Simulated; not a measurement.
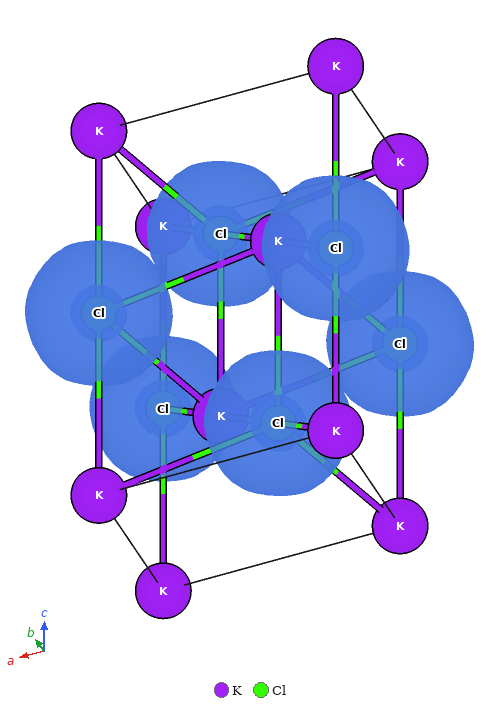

Figure. KCl. Isosurface of the electron localisation function at 0.75 (blue), seen at an oblique angle. Core shells and regions of very low density are left out. Sticks mark near contacts.

Space group R-3m; changed on purpose from its base cell (equal xy, yz and zx shear strains of -1 %, PAW files); computed pressure about 4 GPa in this cell.

Computed with DFT, PBE, PAW with the program's default frozen-core files, scalar-relativistic.

Core electrons are frozen (PAW), and the valence fields are smoothed inside the atomic spheres.

### Identify the bonds, lone pairs and shells in this picture.

The surface consists of three regions wrapped around Cl (the valence shell of each), counted in one cell of 6 atoms. Regions shared between cells count once.

Values along some short contacts:
K–Cl (3.12 Å): the ELF is about 0.10 at the midpoint (a closed-shell, largely ionic contact). K–Cl (3.16 Å): the ELF is about 0.05 at the midpoint: a closed-shell, largely ionic contact.

### Does the calculation make it a metal, or give it a gap?

It is gapped, with a Kohn–Sham gap of 5.6 eV on the k-point mesh, an upper bound to the gap of this method.

The run behind this (2 atoms in its input) took 1.8 s of wall time on one thread of Intel Xeon 6975P-C (Granite Rapids), with a peak memory of 0.39 GiB. Launch command: `dft run input.yaml --threads 1 --pin off --max-ram 3072MiB --backend cpu --events-out ev --progress --plain --runs-dir out`. The host was shared, and the program was a development build.
